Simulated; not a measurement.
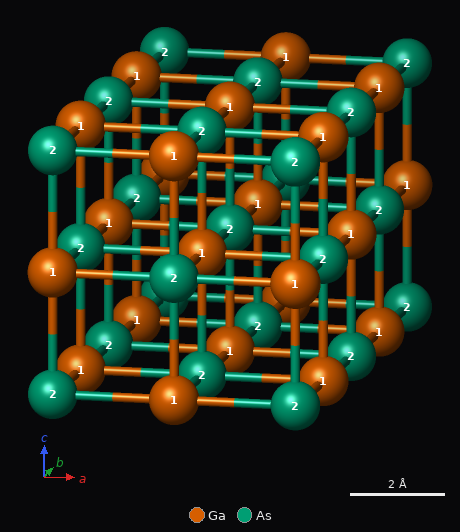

This is a symmetric starting cell of GaAs (made from another compound by putting Ga in place of Al). Style: ball-and-stick. Shown: the conventional cell (4 times the calculation's cell), repeated 1 × 2 × 1 with one cell outlined, slightly off an axis. Lengths and directions refer to the drawn axes.

Computed with an electronic-structure code, DFT PBE, scalar-relativistic, plane waves, PAW. Settings: plane-wave cutoff 420 eV; k-point mesh 14 × 14 × 14; occupations gaussian; smearing width 0.1 eV; no spin polarisation.

Now this is done to it. All lengths are scaled by −1.1 % (volume −3.2 %), the atoms keeping their fractional coordinates. No relaxation follows. The starting cell wasn't computed here and needn't be at equilibrium, so the pressure needn't be due to the change alone.

What does the calculation give for the changed structure?

Answer. The pressure is 6.6 GPa (not all of it need come from the change, since the unchanged cell can be under pressure at this level too). All forces vanish by symmetry. Among the bonded contacts that change: As–Ga 2.655 → 2.626 Å. The space group stays Fm-3m (No. 225).

Run time: the PBE single point behind this (2 atoms in its input) took 5.2 s of wall time on one thread (processor not recorded). The program was a development build.
